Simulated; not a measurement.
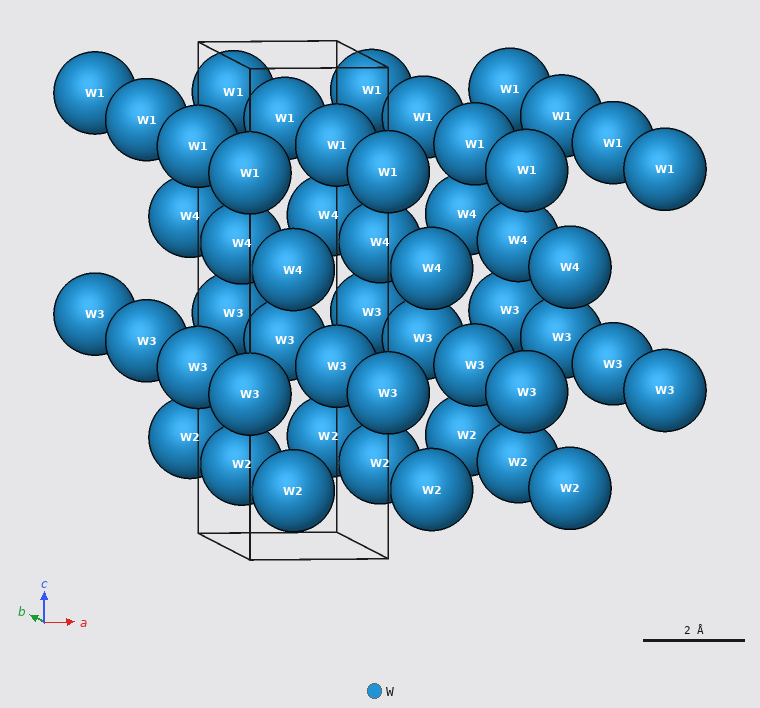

Fig. 1: The input geometry of the first run (spheres-only view of the cell of the calculation, repeated 3 × 3 × 1, seen slightly off an axis; atoms are numbered from 1 in the order of the input). An atom can appear more than once, as a periodic image.

## Two runs on W

System: W (Cmme, 4 atoms in the cell).
Method of the first run: DFT PBEsol, scalar-relativistic, plane waves, PAW, no spin polarisation.

The structure derives from an entry of the Crystallography Open Database. Text and figures count atoms from 1; the logs count them from 0 in places.

## Input, the first run
```yaml
crystal:
  lattice:
    - [-1.5973, 1.5973, -1.5973]
    - [-1.5973, -1.5973, 1.5973]
    - [0.0, 7.0963067812, 7.0963067812]
  atoms:
    - { symbol: W, position: [0.0, 0.0, 0.7878112055] }
    - { symbol: W, position: [0.5, 0.5, 0.1125444579] }
    - { symbol: W, position: [0.0, 0.0, 0.3376333738] }
    - { symbol: W, position: [0.5, 0.5, 0.5627222897] }
basis:
  ecutwfc: 420
kpoints:
  mp_grid: { grid: [18, 18, 5] }
hamiltonian:
  xc: pbesol
scf:
  occupations: { method: gaussian, width: 0.15 }
output:
  forces: true
  stress: true
  eigenvalues: true
```

Command:
```bash
dft run input.yaml --threads 2 --pin off --max-ram 5120MiB --backend cpu --events-out ev --progress --plain --runs-dir out
```

Hardware: 2 threads of Arm Neoverse V1, 24 GiB of memory available, shared host.

## Output, shortened to warnings, some set-up lines, iterations and results (the first run)
```
Basis set: ecut = 420 eV, 1447 PW (Γ), exchange–correlation on 40×40×144 points (8 copies of the dense FFT grid, shifted against one another)
Symmetry: 8 space group operations
k-points: 273 of 1620
Initial density: superposition of atomic densities (neutral atoms: chi_scale 0, normalization atom), corrected by the library's trained network
[...]
SCF iter   1: F=—  HF=-41024.299207 eV  |F-HF|=—  |Δ(HF+E_count)|=         —  Δρ=4.63e-3  dr2=1.80e-2  ethr=1.77e-3  ⟨swp⟩=4.6  Hψ=35744  notcnv=0
SCF iter   2: F=—  HF=-41024.297283 eV  |F-HF|=—  |Δ(HF+E_count)|=   1.92e-3  Δρ=2.64e-3  dr2=5.41e-3  ethr=3.22e-5  ⟨swp⟩=1.1  Hψ=11488  notcnv=0
SCF iter   3: F=—  HF=-41024.296513 eV  |F-HF|=—  |Δ(HF+E_count)|=   7.70e-4  Δρ=3.02e-4  dr2=1.61e-4  ethr=9.66e-6  ⟨swp⟩=2.0  Hψ=11603  notcnv=0
SCF iter   4: F=—  HF=-41024.296502 eV  |F-HF|=—  |Δ(HF+E_count)|=   1.08e-5  Δρ=6.51e-5  dr2=4.62e-6  ethr=2.88e-7  ⟨swp⟩=2.1  Hψ=11259  notcnv=0
SCF iter   5: F=—  HF=-41024.296502 eV  |F-HF|=—  |Δ(HF+E_count)|=   6.63e-7  Δρ=1.27e-5  dr2=6.91e-7  ethr=8.25e-9  ⟨swp⟩=2.0  Hψ=12402  notcnv=0
SCF iter   6: F=-41024.296502 eV  HF=-41024.296502 eV  |F-HF|=4.05e-8  |Δ(HF+E_count)|=   5.53e-8  Δρ=3.27e-6  dr2=4.63e-8  ethr=1.79e-10  ⟨swp⟩=6.9  Hψ=37850  notcnv=0
SCF 1 converged in 6 iterations: F = -41024.296502 eV  dr2 = 4.63e-8
SCF converged after 6 iterations
Free energy (F): -41024.296502 eV
Harris-Foulkes:  -41024.296502 eV  (|F-HF|=4.05e-8)
Internal energy: -41024.267700 eV  (E = F + TS)
E sigma→0 (E₀):  -41024.282101 eV
Entropy (-TS):   -0.028801 eV (-7.200 meV/atom)
Fermi energy:    19.157078 eV
--- Per-component energies (eV) ---
  E_band       = -511.011985
  E_kinetic    = 1785.967778
  E_local      = -3382.638992  (includes V_loc(G=0)·N_el)
  E_nonlocal   = 12.758310
  E_hartree    = 1263.268538
  E_xc         = -1054.388690
  E_vxc        = -946.104706  (∫ρ·V_xc dr)
  E_paw        = -33743.380803  (= ΣΔE_a)
  E_vpaw       = -507.539992  (= ΣTr[D̂ρ^β])
  E_aug_tail   = -0.000263  (compensation charges beyond the density's cutoff)
  E_ewald      = -5906.740748
  E_core_change = 0.887169  (= ΣΔE_core)
  E_smearing   = -0.028801  (= −TS)
  E_closure    = -0.000000  (closes the sum)
  Σ components = -41024.296502   (vs F -41024.296502, Δ=0.00e0)
--- Forces (eV/Å), atoms counted from 1 ---
  atom   1  W      0.00000000     0.60289696     0.60289696
  atom   2  W      0.00000000    -0.60289696    -0.60289696
  atom   3  W      0.00000000    -0.28749175    -0.28749175
  atom   4  W      0.00000000     0.28749175     0.28749175
  max |Σ_I F_I| component: 0.00e0 eV/Å
--- Stress (GPa, compression-positive) ---
      -18.924583       0.000000       0.000000
        0.000000     -21.498014      -3.590385
        0.000000      -3.590385     -21.498014
  P = ⅓ Tr σ = -20.6402 GPa (-206.402 kbar)
```

For the second run the input was changed thus:
```diff
-    - [0.0, 7.0963067812, 7.0963067812]
+    - [0.0, 6.7427533906, 6.7427533906]
-    - { symbol: W, position: [0.0, 0.0, 0.7878112055] }
-    - { symbol: W, position: [0.5, 0.5, 0.1125444579] }
-    - { symbol: W, position: [0.0, 0.0, 0.3376333738] }
-    - { symbol: W, position: [0.5, 0.5, 0.5627222897] }
+    - { symbol: W, position: [0.0, 0.0, 0.8291197492] }
+    - { symbol: W, position: [0.5, 0.5, 0.1184456785] }
+    - { symbol: W, position: [0.0, 0.0, 0.3553370354] }
+    - { symbol: W, position: [0.5, 0.5, 0.5922283923] }
```

What does this change do to the results?

With the same functional and potentials, the second run lies 261.2 meV per atom lower. The pressure goes from −20.64 to −19.67 GPa. The largest force goes from 0.853 to 1.478 eV/Å. The volume per atom goes from 18.11 to 17.20 Å³. The number of SCF iterations is the same. The plane waves at Γ go from 1447 to 1369.

## Output, shortened to warnings, some set-up lines, iterations and results (the second run)
```
Basis set: ecut = 420 eV, 1369 PW (Γ), exchange–correlation on 40×40×128 points (8 copies of the dense FFT grid, shifted against one another)
Symmetry: 8 space group operations
k-points: 273 of 1620
Initial density: superposition of atomic densities (neutral atoms: chi_scale 0, normalization atom), corrected by the library's trained network
[...]
SCF iter   1: F=—  HF=-41025.344571 eV  |F-HF|=—  |Δ(HF+E_count)|=         —  Δρ=4.11e-3  dr2=5.87e-2  ethr=1.77e-3  ⟨swp⟩=4.6  Hψ=35409  notcnv=0
SCF iter   2: F=—  HF=-41025.342284 eV  |F-HF|=—  |Δ(HF+E_count)|=   2.29e-3  Δρ=2.30e-3  dr2=2.11e-2  ethr=1.05e-4  ⟨swp⟩=1.0  Hψ=11466  notcnv=0
SCF iter   3: F=—  HF=-41025.341182 eV  |F-HF|=—  |Δ(HF+E_count)|=   1.10e-3  Δρ=3.11e-4  dr2=2.37e-4  ethr=3.77e-5  ⟨swp⟩=1.6  Hψ=9402  notcnv=0
SCF iter   4: F=—  HF=-41025.341138 eV  |F-HF|=—  |Δ(HF+E_count)|=   4.36e-5  Δρ=7.49e-5  dr2=3.39e-5  ethr=4.23e-7  ⟨swp⟩=2.0  Hψ=11789  notcnv=0
SCF iter   5: F=—  HF=-41025.341125 eV  |F-HF|=—  |Δ(HF+E_count)|=   1.35e-5  Δρ=2.21e-5  dr2=2.91e-7  ethr=6.05e-8  ⟨swp⟩=2.0  Hψ=10734  notcnv=0
SCF iter   6: F=-41025.341125 eV  HF=-41025.341125 eV  |F-HF|=1.03e-8  |Δ(HF+E_count)|=   5.17e-8  Δρ=3.81e-6  dr2=1.54e-8  ethr=1.79e-10  ⟨swp⟩=8.0  Hψ=39422  notcnv=0
SCF 1 converged in 6 iterations: F = -41025.341125 eV  dr2 = 1.54e-8
SCF converged after 6 iterations
Free energy (F): -41025.341125 eV
Harris-Foulkes:  -41025.341125 eV  (|F-HF|=1.03e-8)
Internal energy: -41025.318661 eV  (E = F + TS)
E sigma→0 (E₀):  -41025.329893 eV
Entropy (-TS):   -0.022464 eV (-5.616 meV/atom)
Fermi energy:    20.411568 eV
--- Per-component energies (eV) ---
  E_band       = -444.802439
  E_kinetic    = 1788.151404
  E_local      = -2789.133600  (includes V_loc(G=0)·N_el)
  E_nonlocal   = 11.633104
  E_hartree    = 1000.028133
  E_xc         = -1055.917790
  E_vxc        = -948.078452  (∫ρ·V_xc dr)
  E_paw        = -33743.246487  (= ΣΔE_a)
  E_vpaw       = -507.429894  (= ΣTr[D̂ρ^β])
  E_aug_tail   = -0.000260  (compensation charges beyond the density's cutoff)
  E_ewald      = -6237.720333
  E_core_change = 0.887169  (= ΣΔE_core)
  E_smearing   = -0.022464  (= −TS)
  E_closure    = 0.000000  (closes the sum)
  Σ components = -41025.341125   (vs F -41025.341125, Δ=0.00e0)
--- Forces (eV/Å), atoms counted from 1 ---
  atom   1  W      0.00000000     1.04518604     1.04518604
  atom   2  W      0.00000000    -1.04518604    -1.04518604
  atom   3  W      0.00000000    -0.13527261    -0.13527261
  atom   4  W      0.00000000     0.13527261     0.13527261
  max |Σ_I F_I| component: 2.78e-17 eV/Å
--- Stress (GPa, compression-positive) ---
      -17.010911       0.000000       0.000000
        0.000000     -21.003975      -3.912779
        0.000000      -3.912779     -21.003975
  P = ⅓ Tr σ = -19.6730 GPa (-196.730 kbar)
```

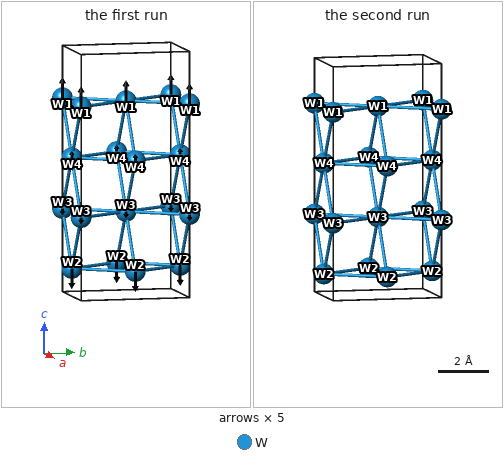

Fig. 2: The two input geometries at one scale (ball-and-stick view of the cell 2 times as large as that of the calculation, set on its symmetry axes, seen slightly off an axis). The black arrows on the first give the shifts of the atoms relative to the cell, with their mean removed, magnified 5 times. The largest moves relative to the cell, 0.17 Å, are those of W1 and W2. (The mean shift of all atoms is removed.) The drawn cell changes as follows: a stays at 3.195 Å, b stays at 4.518 Å, c 10.036 → 9.536 Å (−5.0 %); the volume changes by −5.0 %.

## The two runs side by side

```tsv
quantity	the first run	the second run
outcome	converged	converged
free energy per atom (eV)	−10256.0741	−10256.3353
energy per atom, smearing taken to zero (eV)	−10256.0705	−10256.3325
gap on the mesh (eV)	0.00	0.00
pressure (GPa)	−20.64	−19.67
volume per atom (Å³)	18.11	17.20
largest force (eV/Å)	0.853	1.478
SCF iterations	6	6
irreducible k-points	273	273
plane waves at Γ	1447	1369
wall time (shared host)	17 s	15 s
```

For both runs: Spin–orbit coupling is left out, which matters for W. For the first run: The cell is under a tension of 21 GPa at this level, so it is not at its volume of zero pressure. For the second run: The cell is under a tension of 19.7 GPa at this level, so it is not at its volume of zero pressure.
